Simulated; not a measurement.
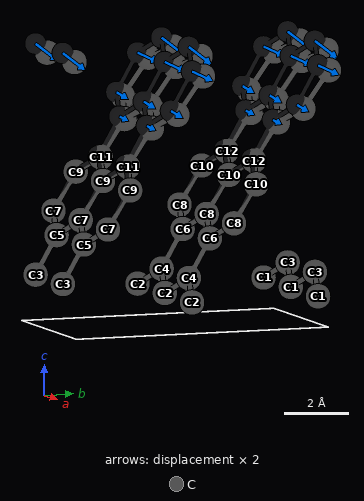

A constrained relaxation of a slab of composition C (cut from the Fmmm phase). The starting structure is drawn faded, the final one solid; blue arrows show the displacements, 2 times their true length.

A ball-and-stick model of the 2 × 1 repeat of the cell, outlined in the plane, without the vacuum (origin shifted), seen slightly off an axis.

Case: lower part held, upper part relaxed from the bulk's places. The slab is the (0 1 1) face of C. 8 atoms are held fixed.

Level of theory: DFT PBEsol, scalar-relativistic, plane waves, PAW. Settings: plane-wave cutoff 420 eV; k-point mesh 11 × 3 × 1; occupations gaussian; smearing width 0.05 eV; no spin polarisation; dipole correction; atoms relaxed in a fixed cell; force threshold 0.02 eV/Å; at most 90 steps.

Question: What did the optimiser do to the structure, and how much energy did it gain?

Answer: After 7 accepted moves (9 points after the start) the energy has fallen by 0.253 eV per cell of the calculation. Largest force component left free by the constraints: 2.6 eV/Å at the start, 0.0096 eV/Å at the end. 2 steps only repeated the SCF at the same geometry. The forces were under the threshold at step 4 (counted from 0), but the run went on from there. The largest moves, 0.50 Å, are those of C atoms. The cell doesn't change. Among the contacts that change: C–C 1.420 → 1.468 Å, C–C 1.419 → 1.375 Å, C–C 1.420 → 1.427 Å. Bond angles that change, for instance: C–C–C 120.0° → 126.7°, C–C–C 120.0° → 116.6°. The run took 3.8 min on 2 threads of Intel(R) Xeon(R) Platinum 8488C (Sapphire Rapids) (shared host), peak memory 0.84 GiB.
